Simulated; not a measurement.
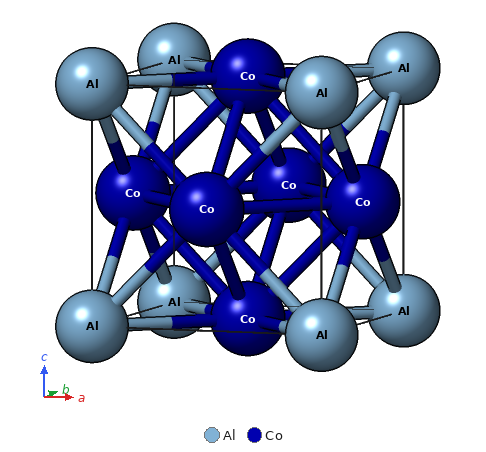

An orthographic ball-and-stick view of the structure, slightly off an axis. The edges of the conventional unit cell are marked. Cell: a = 3.53 Å, b = 3.53 Å, c = 3.53 Å, α = 90.00°, β = 90.00°, γ = 90.00°.

Origin of the cell: a structure listed in the Materials Project. Earlier steps of the study may have refined or changed the cell and positions. The program was used for an electronic-structure calculation on it.

Question: What structure is drawn here?

Answer: The solid is AlCo₃. It is primitive cubic, space group Pm-3m (No. 221). The arrangement is known as Cu₃Au (L1₂) type. Counting shared atoms by their share gives 1 Al, 3 Co, or 4 atoms. Each Al atom is coordinated by twelve Co in a cuboctahedral arrangement at about 2.5 Å. The coordination shell of Co holds eight Co and four Al in a cuboctahedral arrangement (about 2.5 Å to Co, 2.5 Å to Al). The bonds build a three-dimensional framework.

Method used: DFT PBEsol, scalar-relativistic, plane waves, PAW. It ran with plane-wave cutoff 420 eV, k-points on a 12×12×12 grid, Gaussian smearing of 0.1 eV, collinear spins.

Question: Which atoms carry magnetic moments in this run, and how do they order?

Answer: The state reached is ferromagnetic. Sizes: Co 1.3 μB; net moment 3.8 μB in the run's cell of 4 atoms.

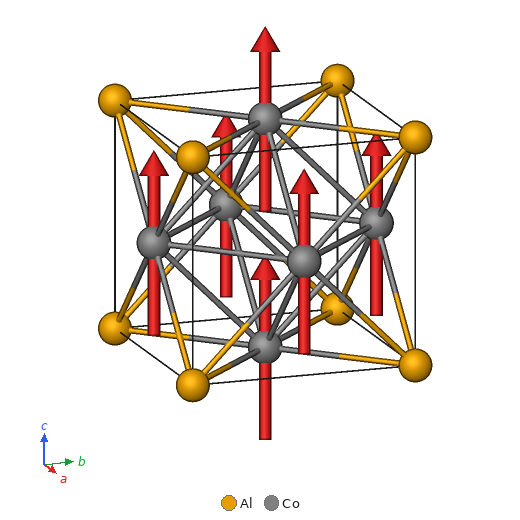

Site moments above 0.25 μB as arrows, small induced ones on non-metal atoms left out (red along the largest or up, blue against, purple across). The run's cell of 4 atoms is drawn.

Question: How large a gap does the method give, if there is one?

Answer: No gap: in this calculation bands cross the Fermi level.

Question: What net charge does each kind of atom have (Bader)?

Answer: Al +1.92 e; Co -0.64 e.

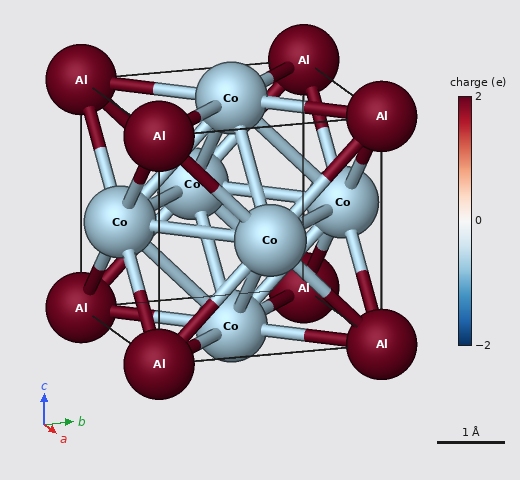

The atoms coloured by those charges. The run's cell of 4 atoms is drawn.

Question: Is the structure relaxed at this level of theory?

Answer: Yes. All forces vanish to within 0.01 eV/Å. The pressure is 0.0 GPa, close to zero.

Timing: a run of the calculation behind this (4 atoms in its input, 2 SCF iterations) needed 59 s (wall time) on one thread of Intel Xeon Platinum 8488C (Sapphire Rapids), with a peak memory of 0.56 GiB. The command was `dft run input.yaml --threads 1 --pin off --max-ram 2560MiB --backend cpu --events-out ev --progress --plain --runs-dir out`. The host was shared with other jobs. The program was a development build.
